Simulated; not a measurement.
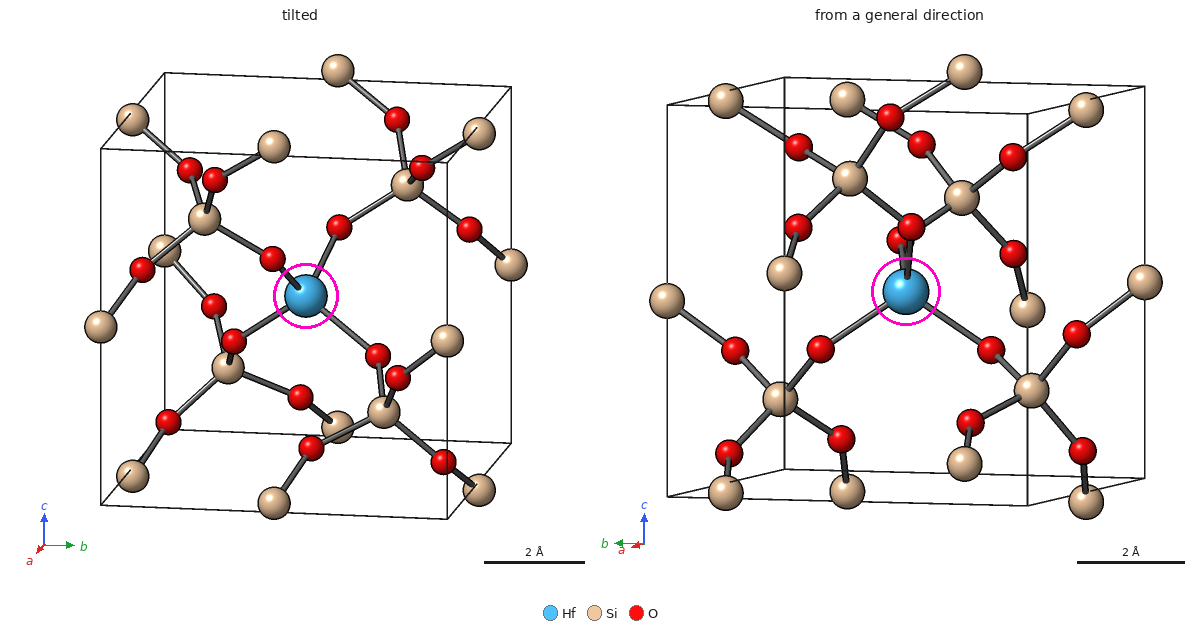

Ball-and-stick drawing of the structure, looking slightly off an axis and from a general direction. Lines trace the edges of the supercell. The host is SiO₂, in a cell of 24 sites, and the cell is neutral. A ring marks the defect's site.

> Spot the defect.

Hafnium on a silicon site (a substitutional impurity). It is bonded to four O in a tetrahedral arrangement at about 1.9 Å.

The atoms were relaxed in the host's cell with the program, DFT PBE, scalar-relativistic, plane waves, PAW.

Cost: the PBE relaxation behind this needed 6.2 s of wall time on 8 threads of Intel Xeon 6975P-C (Granite Rapids). Shared machine; development build.
